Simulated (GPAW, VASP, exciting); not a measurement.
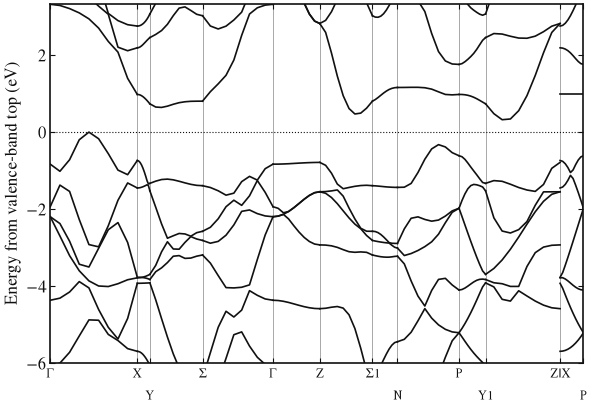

Band structure. Energies are counted from the top of the valence band.

### Which of these calculations gave it?
A. zincblende HgS, space group F-43m, 2 atoms in the primitive cell (cubic a = 5.852 Å); PBE
B. GeS₂, space group P4_2/nmc, 6 atoms in the cell (a = 3.487 Å, c = 11.380 Å (tetragonal axes)); PBEsol
C. OsAl₂, space group I4/mmm (No. 139), 3 atoms in the primitive cell, volume scaled by a factor 0.96 (a = 3.113 Å, c = 8.190 Å (tetragonal axes)); TPSS

C. A semiconductor. The gap along this path is 0.32 eV and indirect, from the valence-band top between Γ and X to the conduction-band bottom between Y1 and Z; the smallest direct gap is 1.36 eV, between N and P. The direct gaps are 2.06 eV at Y1, 1.71 eV at X and 2.20 eV at Σ. A body-centred tetragonal lattice: the path Γ–X–Y–Σ–Γ–Z–Σ1–N–P–Y1–Z|X–P runs through the special points of its Brillouin zone.

Computed with VASP: TPSS with D2 dispersion, VASP PAW PBE potentials, release 64 (Os, Al), no spin polarisation, no spin-orbit coupling, 12×12×12 k mesh, 520 eV cutoff, Gaussian smearing of 0.05 eV.

The PAW data sets were made with another functional. Spin-orbit coupling is left out, which matters for Os. LDA, GGA and most meta-GGA functionals understate gaps. The cell comes from a database of computed structures, and whether it is the stable form of this composition wasn't checked. In reduced coordinates of the cell that was run, X is (−0.5, 0.5, 0), Y is (−0.5, 0.5, −0.072), Σ is (−0.286, 0.286, −0.286), Z is (0.5, 0.5, −0.5), Σ1 is (0.286, 0.714, −0.714), N is (0, 0.5, −0.5), P is (−0.25, 0.75, −0.25) and Y1 is (0.072, 0.928, −0.5).

Wall-clock times: PBEsol band structure in GPAW (6 atoms), 2.9 min on one thread of Intel Xeon Platinum 8375C (Ice Lake). The times give a sense of scale. The hosts were shared with other jobs.
